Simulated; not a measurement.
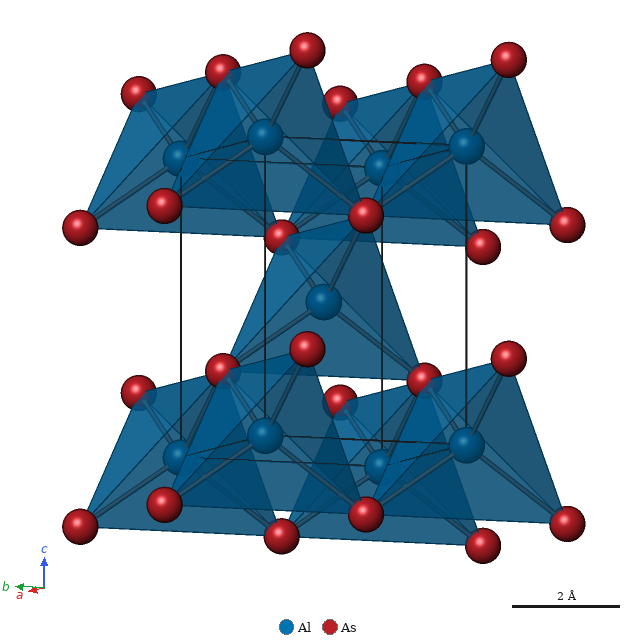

Structure drawing (polyhedral), viewed from a general direction. The lines enclose the conventional unit cell; boundary atoms appear with their images. Some atoms of the next cells are drawn as well. Cell: a = 4.050 Å, b = 4.131 Å, c = 5.674 Å, α = 90.00°, β = 90.00°, γ = 90.00°.

- Its composition is AlAs.
- The atoms follow space group Imm2 (No. 44); the Bravais lattice is body-centred orthorhombic.
- It has 4 atoms to the cell (2 Al, 2 As).
- The polyhedra are AlAs4 tetrahedra; they share corners.
- Each Al atom is coordinated by four As in a tetrahedral arrangement at about 2.5 Å. Each As atom has four Al in a tetrahedral arrangement at about 2.5 Å around it.
- The bonds build a three-dimensional framework.

It goes back to a structure listed in the Materials Project. The cell was then strained or its atoms displaced on purpose. The program was used for an electronic-structure calculation on it.

The run behind this (4 atoms in its input, 2 SCF iterations) took 16 s of wall time on one thread of Intel Xeon 6975P-C (Granite Rapids), with a peak memory of 0.46 GiB. The host was shared, and the program was a development build.
